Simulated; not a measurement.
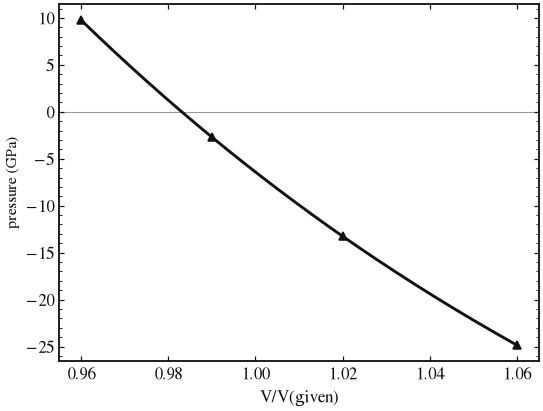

The picture above shows the pressure against V/V(given) for Re, space group R-3m (No. 166).

Structure:
```yaml
crystal:
  lattice:
    - [1.38390, 0.79900, 6.69860]
    - [-1.38390, 0.79900, 6.69860]
    - [0.00000, -1.59800, 6.69860]
  atoms:
    - { symbol: Re, position: [0.00000, 0.00000, 0.00000] }
    - { symbol: Re, position: [0.22217, 0.22217, 0.22217] }
    - { symbol: Re, position: [0.77783, 0.77783, 0.77783] }
```

Computed with an electronic-structure code: periodic Kohn-Sham DFT of a crystal at fixed atoms, scaled to the stated factor times the given cell; pressure positive in compression. Level: PBEsol.

method all-electron PAW; relativity scalar; k mesh 15×15×15; occupations Fermi–Dirac; smearing width 0.05 eV; nucleus Gaussian.

V(given) is 14.81 Å³/atom.

From this curve and the settings, what does the calculation give for the largest field gradient Vzz at the same points?

The largest field gradient Vzz rises from −8.477 1e21 V/m² at V/V(given) 0.96 to −7.610 1e21 V/m² at 1.06.

```csv
V/V(given),largest field gradient Vzz (1e21 V/m²)
0.96,-8.477
0.99,-8.261
1.02,-8.003
1.06,-7.610
```

Caveats: field gradient without spin-orbit coupling on heavy atoms; no gap: field gradients move with the k mesh; no spin-orbit coupling on heavy atoms; the atomic fractions, and in a volume scan the shape, are frozen while scaling, which makes layered, chain and framework solids too stiff.

Cost: 4 timed runs behind this (inputs of 3 atoms) needed 3.5 to 4 min of wall time each, on one thread of Arm Neoverse V2. Launch command: `dft run input.yaml --threads 1 --pin off --max-ram 6144MiB --backend cpu --events-out ev --progress --plain --runs-dir out`. The hosts were shared, and the program was a development build.
